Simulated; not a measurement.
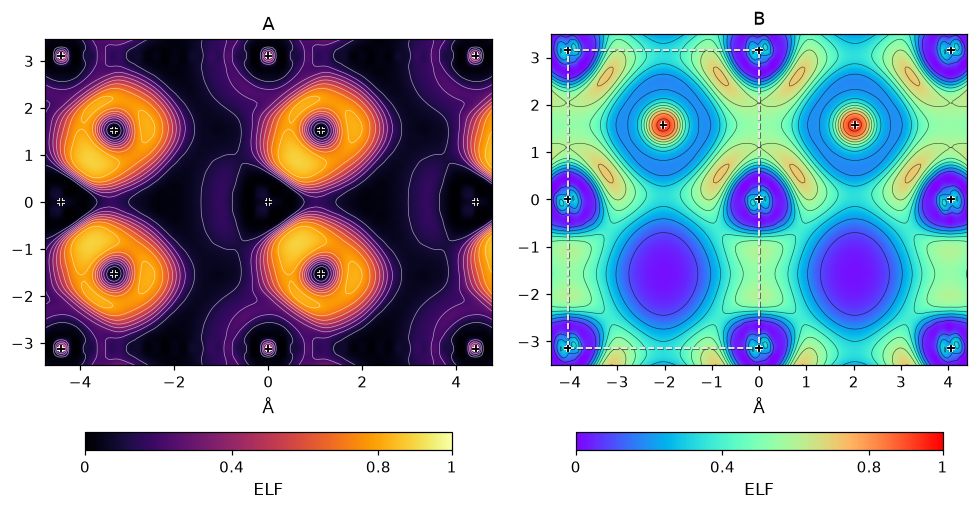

The ELF of 2 systems, each on a plane through atoms (crosses mark nuclei in the plane).

All numbers below come from DFT PBEsol, scalar-relativistic, plane waves, PAW.

System 1: Al2Cu, the (010) plane of the conventional cell. Space group I4/mmm; a structure from a database of computed crystals, not necessarily the ambient phase; changed on purpose from its base cell (strain +0.1000 x Voigt [0, 0, 1, 0, 0, 0], atoms carried along); computed pressure about −8 GPa in this cell; computed without spin polarisation.

```xyz
6
Lattice="4.0493 0.0000 0.0000 0.0000 4.0493 0.0000 0.0000 0.0000 6.2986" Properties=species:S:1:pos:R:3 pbc="T T T"
Al    0.0000    2.0246    1.5747
Al    2.0246    0.0000    4.7240
Al    2.0246    0.0000    1.5747
Al    0.0000    2.0246    4.7240
Cu    0.0000    0.0000    3.1493
Cu    2.0246    2.0246    0.0000
```

System 2: Al3GaN4, the (11̄0) plane of the conventional cell. Space group P-43m; a cell that goes back to a database of computed crystals (as listed there, or changed since), not necessarily the ambient phase.

Q: Match each panel to its system.

A: Panel A is system 2, Al3GaN4: the plane holds Al, Ga and N. Al–N (1.90 Å): the ELF peaks at about 0.90 between the atoms; a polar covalent bond. Panel B is system 1, Al2Cu: the plane holds Al and Cu. Al–Cu (2.56 Å): the ELF is about 0.50 at the midpoint.

Run times: of two timed runs behind this (PBEsol single point; inputs of 3 to 8 atoms), the shorter needed 4.4 s of wall time and the longer 5.3 s, on 1 to 2 threads of AMD EPYC 9R45 (Zen 5) or Arm Neoverse V1. Launch command of the longer: `dft run input.yaml --threads 1 --pin off --max-ram 2560MiB --backend cpu --events-out ev --progress --plain --runs-dir out`. The hosts were shared, so the times are rough. The program was a development build.
